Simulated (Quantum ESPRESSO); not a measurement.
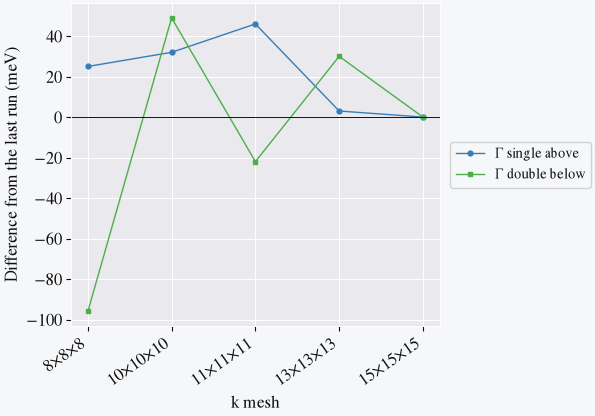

Levels of WN₂, space group R-3m, 3 atoms in the primitive cell (a = 2.890 Å, c = 16.400 Å (hexagonal axes)), a metal, as the k mesh is raised at fixed smearing. Each is counted from the Fermi level of its run and named by k point, degeneracy (spin aside) and its side in the last run. Method: LDA, JTH 2.0 LDA, no spin polarisation, no spin-orbit coupling, 544 eV cutoff, cold smearing of 0.14 eV (Quantum ESPRESSO).

Question: How do these levels converge with the mesh?

Answer: They lie up to 96 meV from the last run, and don't all move alike. The last step, from 13×13×13 to 15×15×15, still moves them by up to 30 meV.

```csv
k mesh,Γ single above (eV),Γ double below (eV)
8×8×8,1.951,−0.336
10×10×10,1.958,−0.191
11×11×11,1.972,−0.262
13×13×13,1.929,−0.210
15×15×15,1.926,−0.240
```

The cell as given lies far from equilibrium. Spin-orbit coupling is left out, which matters for W.

Run times: 5 timed runs behind this (LDA single point; inputs of 3 atoms) took 67 s to 5.7 min of wall time each (median 2.3 min), on one thread of Arm Neoverse V2. Launch command: `OMP_NUM_THREADS=1 pw.x -in pw.in > pw.out`. The hosts were shared, so the times are rough. The version of Quantum ESPRESSO was 7.5.
